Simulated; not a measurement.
A periodic structure is given below.

```
Ba N
1.0
     3.99080    0.00000    0.00000
    -1.99540    3.45613    0.00000
     0.00000    0.00000   22.07901
Ba N
6 3
Direct
  0.33333 0.66667 0.93357
  0.00000 0.00000 0.73310
  0.00000 0.00000 0.26690
  0.66667 0.33333 0.06643
  0.66667 0.33333 0.60023
  0.33333 0.66667 0.39977
  0.00000 0.00000 0.00000
  0.66667 0.33333 0.33333
  0.33333 0.66667 0.66667
```

**What crystal do these data define?**

The formula is Ba₂N. It belongs to space group R-3m (No. 166) and has a rhombohedral (trigonal R) lattice. It has 9 atoms to the cell (6 Ba, 3 N). The neighbours of Ba are three N in a trigonal pyramidal arrangement at 2.73 Å. Around each N lie six Ba in an octahedral arrangement at 2.73 Å. The contacts within bonding distance build Ba2N layers parallel to (001).

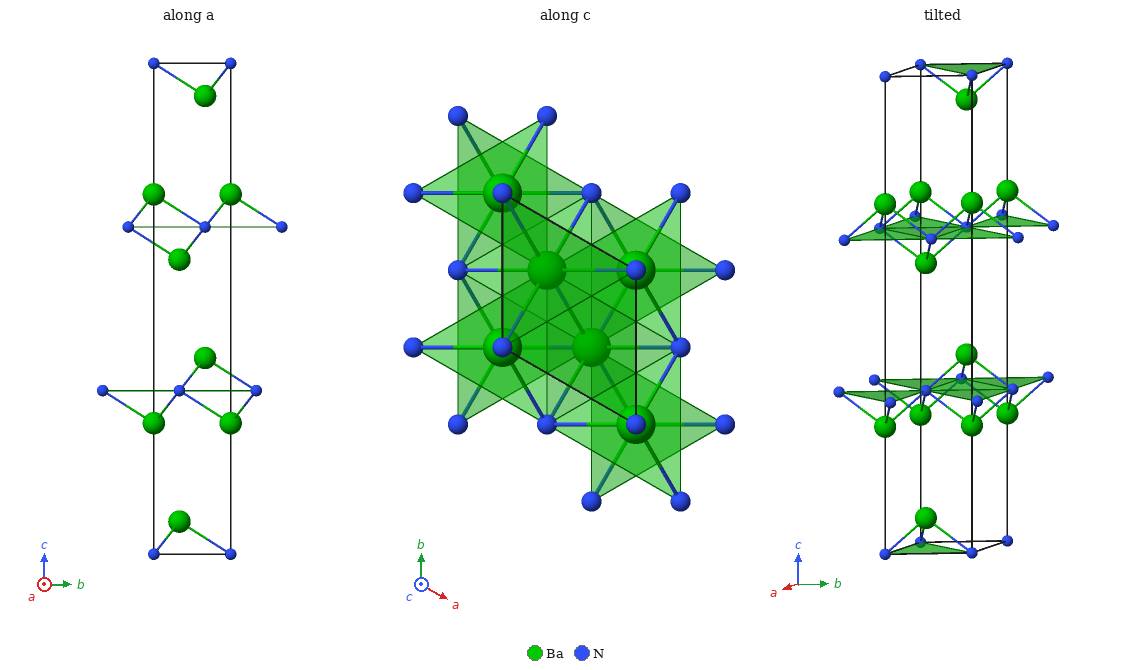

An orthographic polyhedral view of the structure, along the a axis, along the c axis and slightly off an axis. Thin lines show the conventional unit cell, with boundary atoms drawn in all their periodic places. A few atoms beyond the faces are included.

The model was built from a structure as deposited in the Crystallography Open Database. Earlier steps of the study, as a rule a relaxation of our own, may have changed the cell and positions, so they can lie some per cent off the listed ones. The program was used for an electronic-structure calculation on it.

Time and hardware: the r2SCAN single point with spin-orbit coupling behind this (3 atoms in its input) needed 1.7 min of wall time on 4 threads of Arm Neoverse V2, with a peak memory of 1.4 GiB. Command: `dft run input.yaml --threads 4 --pin off --max-ram 9216MiB --backend cpu --events-out ev --progress --plain --runs-dir out`. The host was shared, so the time is rough. The program was a development build.
